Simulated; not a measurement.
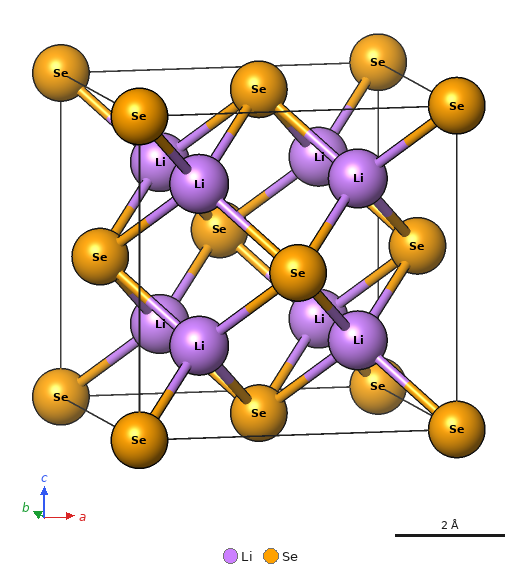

This is a symmetric starting cell of Li2Se. The picture is a ball-and-stick view of the conventional cell (4 times the calculation's cell), seen slightly off an axis. Lengths and directions refer to the drawn axes.

These are results of an electronic-structure code, DFT PBEsol, scalar-relativistic, plane waves, PAW, not measurements. (plane-wave cutoff 420 eV; k-point mesh 8 × 8 × 8; occupations gaussian; smearing width 0.02 eV; no spin polarisation)

Change: All lengths are scaled by +1.0 % (volume +3.0 %), the atoms keeping their fractional coordinates. No relaxation follows. The starting cell wasn't computed here and needn't be at equilibrium, so the pressure needn't be due to the change alone.

Q: What does the calculation give for the changed structure?

A: Near-neighbour distances before and after: Li–Se 2.600 → 2.626 Å. The space group stays Fm-3m (No. 225). The pressure is −1.9 GPa (not all of it need come from the change, since the unchanged cell can be under pressure at this level too). All forces vanish by symmetry.

Timing: the PBEsol single point behind this (3 atoms in its input) needed 1.4 s (wall time) on one thread (processor not recorded). The command was `dft run input.yaml --threads 1 --pin off --max-ram 1331MiB --backend cpu --events-out ev --progress --plain --runs-dir out`. The program was a development build.
